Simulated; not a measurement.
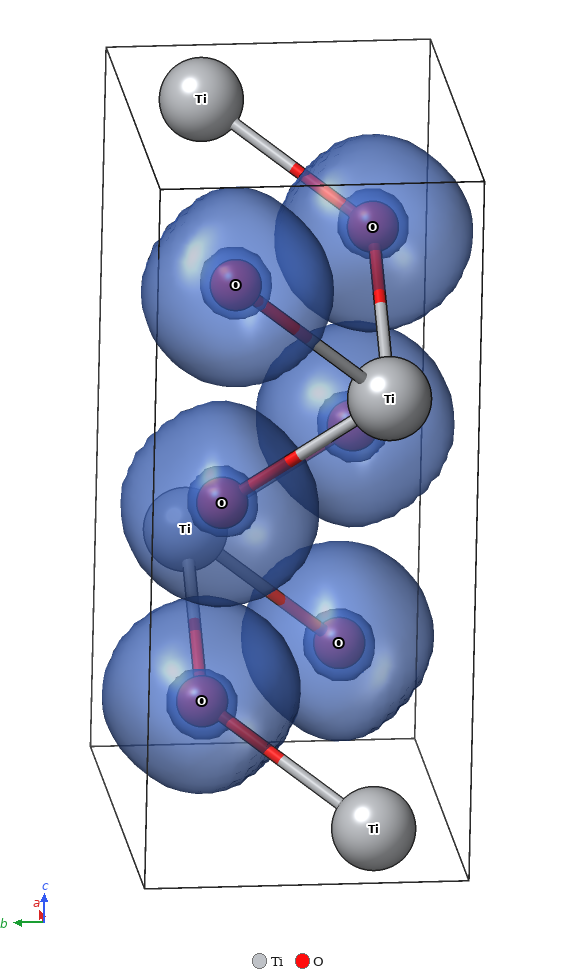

*Ti2O3. Isosurface of the ELF at 0.65 (blue), seen at an oblique angle. Core shells and regions of very low density are left out. Sticks mark near contacts.*

Space group P2₁/m; a structure from a database of computed crystals, not necessarily the ambient phase; started from the database structure prototype, which need not be the ambient phase; not relaxed (largest force 0.6 eV/Å); computed without spin polarisation.

All numbers below come from DFT, HSE06, plane waves, PAW.

In a PAW calculation such maps are meaningful between the atoms, not at the nuclei.

Input file:

```
crystal:
  lattice:
    - [5.1568325389, 0.0, -0.005928847]
    - [0.0, 3.0079262399, 0.0]
    - [-1.4812649756, 0.0, 7.0729680316]
  atoms:
    - { symbol: Ti, position: [0.1585212652, 0.25, 0.6601492278] }
    - { symbol: Ti, position: [0.2680498926, 0.25, 0.0230028365] }
    - { symbol: Ti, position: [0.7319501074, 0.75, 0.9769971635] }
    - { symbol: Ti, position: [0.8414787348, 0.75, 0.3398507722] }
    - { symbol: O, position: [0.0586374203, 0.75, 0.848588078] }
    - { symbol: O, position: [0.2101781895, 0.75, 0.5064065144] }
    - { symbol: O, position: [0.5163618038, 0.25, 0.8330340768] }
    - { symbol: O, position: [0.4836381962, 0.75, 0.1669659232] }
    - { symbol: O, position: [0.7898218105, 0.25, 0.4935934856] }
    - { symbol: O, position: [0.9413625797, 0.25, 0.151411922] }
kpoints:
  mp_grid: { grid: [4, 6, 2] }
  band_path:
    path:
      - [0.0, 0.0, 0.0]
      - [0.0, 0.5, 0.0]
      - [0.0, 0.5, 0.5]
      - [0.0, 0.0, 0.5]
      - [-0.5, 0.0, 0.5]
      - [-0.5, 0.5, 0.5]
      - [-0.5, 0.5, 0.0]
      - [-0.5, 0.0, 0.0]
      - [-0.083333, 0.322917, 0.026042]
      - [0.286458, 0.117188, 0.260417]
      - [0.1666666667, 0.25, 0.25]
    npoints: 1
hamiltonian:
  xc: hse06
scf:
  occupations: { method: fixed }
  n_extra_bands: 6
output:
  forces: true
  stress: true
  eigenvalues: true
  write_density: true
  write_potential: true
  elf: true
  volumetric_format: npy
```

Command:

```sh
dft run input.yaml --threads 4 --pin off --max-ram 6451MiB --backend cpu --events-out ev --progress --plain --runs-dir out
```

Below, planes, directions and counts refer to the conventional cell (a = 5.16 Å, b = 3.01 Å, c = 7.23 Å, α = 90.00°, β = 101.89°, γ = 90.00°).

Where are the electrons localised?

At this value the surface marks out six regions wrapped around O (the valence shell of each), counted in one cell of 10 atoms. Any copies at cell faces, edges or corners count once. Along the contacts the grid gives the following. Ti–O (1.92 Å): the ELF peaks at about 0.80 in the valence shell of O, 0.6 Å from its nucleus, and is about 0.25 at the midpoint: no shared electron pair shows on this line. Ti–Ti (2.57 Å): the ELF is about 0.50 at the midpoint.

Metal or insulator at this level of theory?

It is gapped, with a Kohn–Sham gap of 1.1 eV on the k-point mesh (the band edges may lie off the mesh, which would make the gap smaller).

Timing: the HSE06 single point behind this (10 atoms in its input) took 3 min on 4 threads of Arm Neoverse V1, with a peak memory of 2.4 GiB. The host was shared, and the program was a development build.
